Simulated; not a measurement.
## Field-gradient calculation, with input and output: SiO2 (part 1 of 2)

System: SiO2 (Im-3m, 24 atoms in the cell).
Method: DFT, PBE, plane-wave PAW, default files, scalar-relativistic, no spin polarisation.

The structure derives from a Materials Project entry. Figures and captions count atoms from 1; the log counts them from 0 in places.

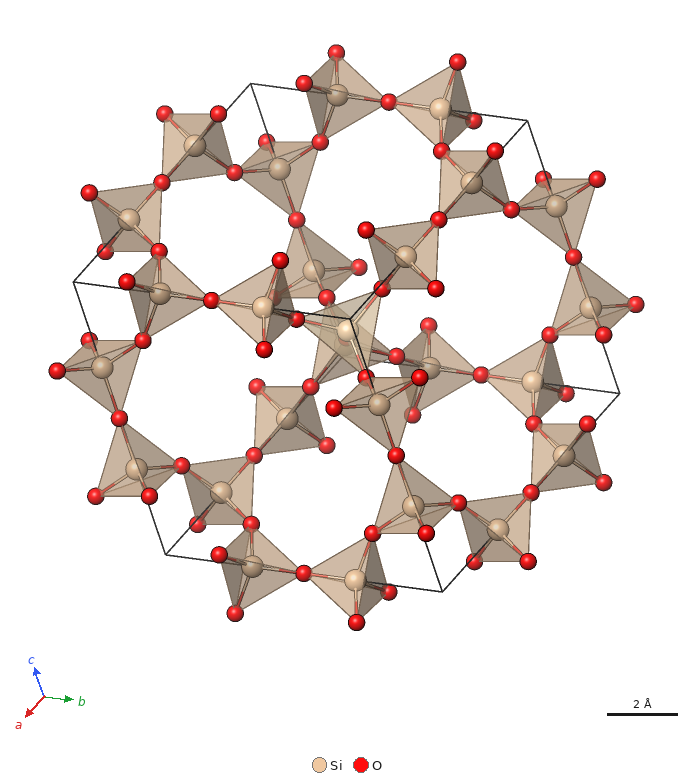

*The input geometry (polyhedral view of the cell of the calculation, seen at an oblique angle; polyhedra are completed across the faces of the cell).*

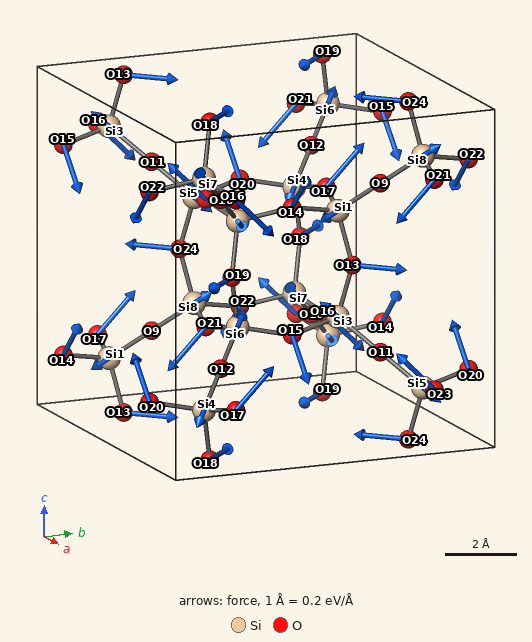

*Forces on the atoms as blue arrows (ball-and-stick view of the cell 2 times as large as that of the calculation, set on its symmetry axes, seen slightly off an axis; atoms are numbered from 1 in the order of the input).*

The largest act on O13, O14, O15, O16, O17, O18 and 6 more (0.34 eV/Å); all 8 Si atoms (0.14 eV/Å). The geometry is not a stationary point of this energy.

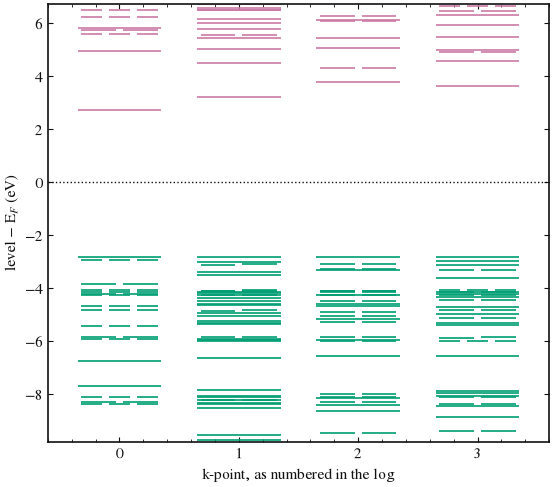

*Kohn–Sham levels near the Fermi level (dotted) at the few k-points that the log prints; levels within 0.02 eV of each other stand side by side.*

Among these points the highest filled and lowest empty levels are 5.55 eV apart, which is the gap on the mesh.

These pictures come from the run below.

**Input**
```yaml
crystal:
  lattice:
    - [-4.94147894, 4.94147894, 4.94147894]
    - [4.94147894, -4.94147894, 4.94147894]
    - [4.94147894, 4.94147894, -4.94147894]
  atoms:
    - { symbol: Si, position: [0.3138788, 0.3138788, 0.3138788] }
    - { symbol: Si, position: [0.0, 0.3138788, 0.0] }
    - { symbol: Si, position: [0.0, 0.0, 0.3138788] }
    - { symbol: Si, position: [0.3138788, 0.0, 0.0] }
    - { symbol: Si, position: [0.0, 0.0, 0.6861212] }
    - { symbol: Si, position: [0.6861212, 0.0, 0.0] }
    - { symbol: Si, position: [0.0, 0.6861212, 0.0] }
    - { symbol: Si, position: [0.6861212, 0.6861212, 0.6861212] }
    - { symbol: O, position: [0.5, 0.5, 0.5] }
    - { symbol: O, position: [0.0, 0.5, 0.0] }
    - { symbol: O, position: [0.0, 0.0, 0.5] }
    - { symbol: O, position: [0.5, 0.0, 0.0] }
    - { symbol: O, position: [0.18888488, 0.18888488, 0.37776976] }
    - { symbol: O, position: [0.18888488, 0.37776976, 0.18888488] }
    - { symbol: O, position: [0.81111512, 0.0, 0.18888488] }
    - { symbol: O, position: [0.0, 0.81111512, 0.18888488] }
    - { symbol: O, position: [0.37776976, 0.18888488, 0.18888488] }
    - { symbol: O, position: [0.18888488, 0.81111512, 0.0] }
    - { symbol: O, position: [0.81111512, 0.18888488, 0.0] }
    - { symbol: O, position: [0.18888488, 0.0, 0.81111512] }
    - { symbol: O, position: [0.62223024, 0.81111512, 0.81111512] }
    - { symbol: O, position: [0.81111512, 0.62223024, 0.81111512] }
    - { symbol: O, position: [0.0, 0.18888488, 0.81111512] }
    - { symbol: O, position: [0.81111512, 0.81111512, 0.62223024] }
kpoints:
  mp_grid: { grid: [3, 3, 3] }
scf:
  occupations: { method: fermi_dirac, width: 0.02 }
hamiltonian:
  xc: pbe
  pseudopotentials: { kind: paw }
output:
  forces: true
  stress: true
  populations: true
  efg: { quadrupole_moments_barn: { O: -0.02558 }, contact_densities: true }
```

Launched with:
```bash
dft run input.yaml --threads 1 --pin off --max-ram 2560MiB --backend cpu --events-out ev --progress --plain --runs-dir out
```

**Output**
```
Engine: dft, aarch64-unknown-linux-gnu
Pseudopotentials: kind: paw
Pseudopotential: Si, paw, valence charge 4, recommended cutoff 420 eV (normal), Si.paw
Pseudopotential: O, paw, valence charge 6, recommended cutoff 420 eV (normal), O.paw
Functional definition: PBE
  parameter kappa = 0.804
  parameter beta = 0.06672455060314922
  exchange = pbe_x(kappa = kappa, mu = beta*pi^2/3)
  correlation = pbe_c(beta = beta)
Crystal: 24 atoms, lattice volume = 482.648 Å³
Basis set: ecut = 420 eV, 9453 PW (Γ), exchange–correlation on 120×120×120 points (8 copies of the dense FFT grid, shifted against one another)
Bands: 88, of which v1, the nominal top of the filled ones, is band 64 counted from 1 (63 counted from 0)
Symmetry: 48 space group operations
Space group: Im-3m (ITA 229), of the structure as read, at distance tolerance 7.8e-5 Å
k-points: 4 of 27
Non-local potential: Si, projectors of the file, l = 0: 2, l = 1: 2, l = 2: 2
Non-local potential: O, projectors of the file, l = 0: 2, l = 1: 2, l = 2: 1
PAW form: soft (Blöchl's): semilocal exchange-correlation on the pseudo side does not see the compensation charge
PAW one-centre angular grid: Si, 110 points (default); XC on 64 Gauss nodes
PAW one-centre angular grid: O, 110 points (default); XC on 64 Gauss nodes
Initial density: superposition of atomic densities (neutral atoms: chi_scale 0, normalization atom), corrected by the library's trained network
Initial wavefunctions: pseudopotential atomic-orbital guess
Functional: x = pbe(κ = 0.804, μ = 0.2195149727645171), c = pbe(β = 0.06672455060314922)
SCF iter   1: F=—  HF=-14192.303776 eV  |F-HF|=—  |Δ(HF+E_count)|=         —  Δρ=1.98e-3  dr2=1.86e-2  ethr=1.77e-3  ⟨swp⟩=7.2  Hψ=1832  notcnv=0  defer=28
preconditioner: auto → Resta (q_TF=auto, 2.187 Å⁻¹)  ε∞=2.4  [insulator: Δε(μ)=5.601 eV  Ē_g=16.432 eV  σ=0.020 eV  W_gap=1.00  n_scr=78 (ndim 8)  ℏωp=19.1 eV  f_vac=0.416  D(μ)=0.00/eV (n_scr^D=0)  ε∞_Penn≈2.4  vacuum switching on, ρ_ref=2.0e-2 e/Å³]
SCF iter   2: F=—  HF=-14192.314188 eV  |F-HF|=—  |Δ(HF+E_count)|=   1.04e-2  Δρ=8.26e-4  dr2=2.35e-3  ethr=1.45e-5  ⟨swp⟩=3.8  Hψ=654  notcnv=0  defer=68
SCF iter   3: F=—  HF=-14192.320002 eV  |F-HF|=—  |Δ(HF+E_count)|=   5.81e-3  Δρ=3.50e-4  dr2=6.12e-4  ethr=1.84e-6  ⟨swp⟩=3.8  Hψ=529  notcnv=0  defer=68
SCF iter   4: F=—  HF=-14192.320840 eV  |F-HF|=—  |Δ(HF+E_count)|=   8.38e-4  Δρ=7.69e-5  dr2=2.64e-5  ethr=4.78e-7  ⟨swp⟩=3.0  Hψ=509  notcnv=0  defer=68
SCF iter   5: F=—  HF=-14192.321204 eV  |F-HF|=—  |Δ(HF+E_count)|=   3.64e-4  Δρ=4.13e-5  dr2=4.99e-6  ethr=2.06e-8  ⟨swp⟩=2.0  Hψ=592  notcnv=0  defer=68
SCF iter   6: F=—  HF=-14192.321203 eV  |F-HF|=—  |Δ(HF+E_count)|=   7.92e-7  Δρ=8.03e-6  dr2=2.12e-7  ethr=3.90e-9  ⟨swp⟩=2.0  Hψ=532  notcnv=0  defer=68
SCF iter   7: F=-14192.321203 eV  HF=-14192.321203 eV  |F-HF|=3.47e-9  |Δ(HF+E_count)|=   8.45e-8  Δρ=1.23e-6  dr2=4.41e-9  ethr=7.81e-11  ⟨swp⟩=18.0  Hψ=2229  notcnv=0
SCF 1 converged in 7 iterations: F = -14192.321203 eV  dr2 = 4.41e-9
  greatest PAW one-centre occupation: 0.862 electrons in one spin orbital (limit 2), on the O atom at site 20 (counted from 0), in its partial waves of l = 0
SCF converged after 7 iterations
Free energy (F): -14192.321203 eV
Harris-Foulkes:  -14192.321203 eV  (|F-HF|=3.47e-9)
Internal energy: -14192.321203 eV  (E = F + TS)
E sigma→0 (E₀):  -14192.321203 eV
Fermi energy:    1.649656 eV
--- Per-component energies (eV) ---
  E_band       = -1043.906431
  E_kinetic    = 3225.310722
  E_local      = -13660.202822  (includes V_loc(G=0)·N_el)
  E_nonlocal   = 962.770208
  E_hartree    = 5469.847603
  E_xc         = -1633.969342
  E_vxc        = -1896.526586  (∫ρ·V_xc dr)
  E_paw        = -6652.022364  (= ΣΔE_a)
  E_vpaw       = -614.995889  (= ΣTr[D̂ρ^β])
  E_aug_tail   = 0.041952  (compensation charges beyond the density's cutoff)
  E_ewald      = -1904.097160
  E_smearing   = -0.000000  (= −TS)
  E_closure    = -0.000000  (closes the sum)
  Σ components = -14192.321203   (vs F -14192.321203, Δ=0.00e0)
--- Forces (eV/Å), atoms counted from 1 ---
  atom   1  Si    -0.07969033    -0.07969033    -0.07969033
  atom   2  Si    -0.07969033     0.07969033    -0.07969033
  atom   3  Si    -0.07969033    -0.07969033     0.07969033
  atom   4  Si     0.07969033    -0.07969033    -0.07969033
  atom   5  Si     0.07969033     0.07969033    -0.07969033
  atom   6  Si    -0.07969033     0.07969033     0.07969033
  atom   7  Si     0.07969033    -0.07969033     0.07969033
  atom   8  Si     0.07969033     0.07969033     0.07969033
  atom   9  O      0.00000000     0.00000000     0.00000000
  atom  10  O      0.00000000    -0.00000000     0.00000000
  atom  11  O      0.00000000     0.00000000    -0.00000000
  atom  12  O      0.00000000     0.00000000    -0.00000000
  atom  13  O      0.23737298     0.23737298     0.00000000
  atom  14  O      0.23737298     0.00000000     0.23737298
  atom  15  O      0.23737298     0.00000000    -0.23737298
  atom  16  O     -0.00000000     0.23737298    -0.23737298
  atom  17  O     -0.00000000     0.23737298     0.23737298
  atom  18  O     -0.23737298     0.23737298     0.00000000
  atom  19  O      0.23737298    -0.23737298    -0.00000000
  atom  20  O     -0.23737298    -0.00000000     0.23737298
  atom  21  O      0.00000000    -0.23737298    -0.23737298
  atom  22  O     -0.23737298    -0.00000000    -0.23737298
  atom  23  O      0.00000000    -0.23737298     0.23737298
  atom  24  O     -0.23737298    -0.23737298    -0.00000000
  max |Σ_I F_I| component: 1.67e-16 eV/Å
--- Stress (GPa, compression-positive) ---
        3.151886       0.000000      -0.000000
       -0.000000       3.151886       0.000000
       -0.000000       0.000000       3.151886
  P = ⅓ Tr σ = 3.1519 GPa (31.519 kbar)
```

Run time: a run of the calculation behind this (24 atoms in its input) needed 18 s on one thread of Arm Neoverse V2. The host was shared, so the time is rough. The program was a development build.
